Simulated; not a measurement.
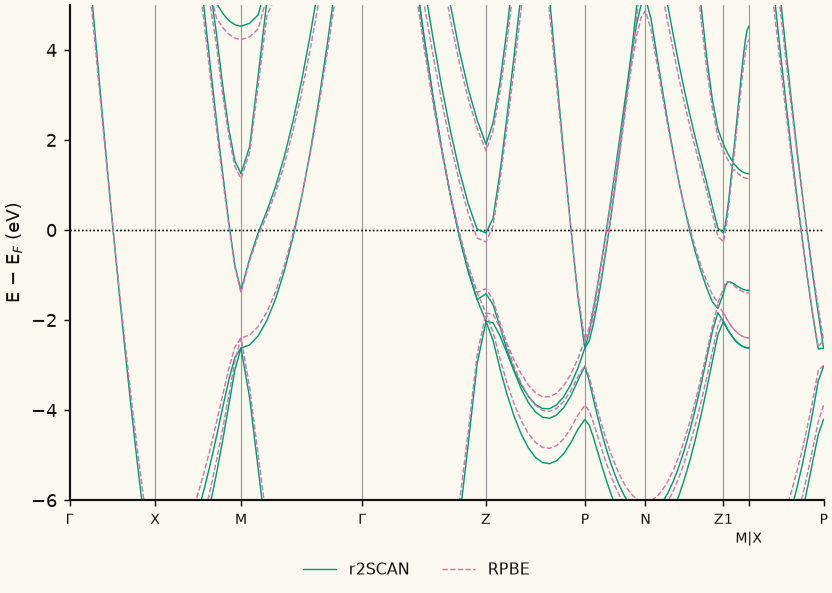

Band structures of Si, space group I4/mmm (No. 139), 1 atom in the primitive cell (a = 3.254 Å, c = 2.641 Å (tetragonal axes)), by two methods on the same cell. Each is counted from its own Fermi level.

What changes from one method to the other?

Answer. Both give a metal. Levels within 1 eV of the Fermi level in either run differ by 0.09 eV on average and by 0.21 eV at most (between Γ and Z). Filled levels 1 to 5 eV under it lie 0.18 eV deeper on average in r2SCAN than in RPBE.

Settings. r2SCAN: built-in PAW, no spin polarisation, no spin-orbit coupling, 13×13×13 k mesh, 500 eV cutoff, Fermi-Dirac smearing of 0.05 eV. RPBE: built-in PAW, no spin polarisation, no spin-orbit coupling, 13×13×13 k mesh, 420 eV cutoff, Fermi-Dirac smearing of 0.05 eV.

In reduced coordinates of the cell that was run, X is (0, 0, 0.5), M is (−0.5, 0.5, 0.5), Z is (0.415, 0.415, −0.415), P is (0.25, 0.25, 0.25), N is (0, 0.5, 0) and Z1 is (−0.415, 0.585, 0.415). Bands are joined in order of energy. The cell is at 5 GPa in RPBE and −0 GPa in r2SCAN. The PAW data sets were made with another functional. This isn't the form of Si at room conditions, which is diamond.

Wall times: RPBE band structure, 1.1 s; r2SCAN band structure, 2.8 s. They ran on 2 threads of Arm Neoverse V2. Launch command: `dft run input.yaml --threads 2 --pin off --max-ram 5632MiB --backend cpu --events-out ev --progress --plain --runs-dir out`. This isn't a like-for-like benchmark. The hosts were shared, and the program was a development build.
